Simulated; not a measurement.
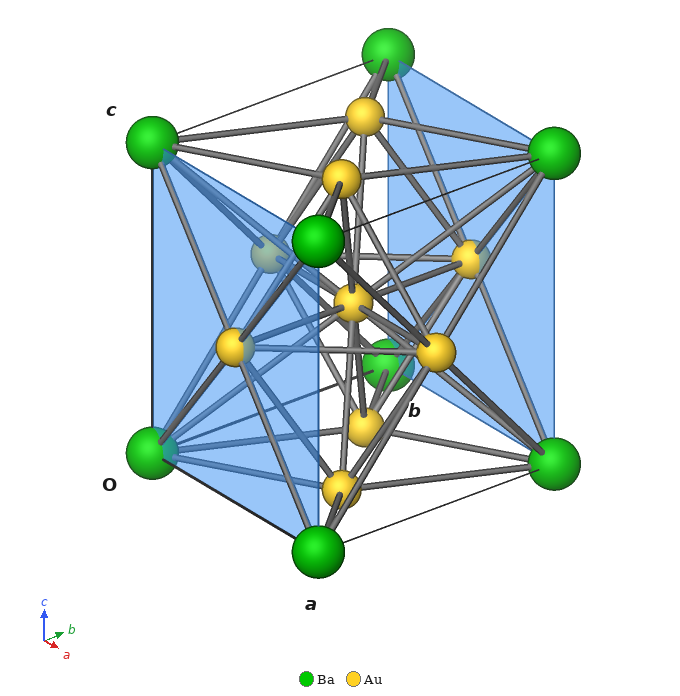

Every member of one family of equally spaced planes, hx + ky + lz = a whole number, that cuts the unit cell is shaded (one member passes through the origin O). Crystal: BaAu5, the geometry relaxed with DFT PBEsol, scalar-relativistic, plane waves, PAW. Symmetry computed with spglib at a tolerance of 0.002 Å; standard conventional cell.

a = 5.703 Å, b = 5.703 Å, c = 4.554 Å, α = 90.00°, β = 90.00°, γ = 120.00°.

Q: Which (hkl) family is drawn?

A: (0 1 0), in four indices (0 1 −1 0); the opposite sign names the same planes. The member next to the origin meets the axes a never, b at 1, c never.

Q: What is the spacing?

A: d = 4.939 Å.

Q: Which atoms of the cell lie in these planes (within 0.03 Å)?

A: The Ba atom, 1 of the 5 Au.

Q: The space group is P6/mmm (No. 191). How many reflections hkl are equivalent to this one (itself included), and does it occur?

A: 6 reflections are equivalent in the Laue class 6/mmm. The space group allows the reflection.

The PBEsol cell relaxation behind this (6 atoms in its input) took 2.3 min on one thread of Intel Xeon Platinum 8488C (Sapphire Rapids). The host was shared, so the time is rough. The program was a development build.
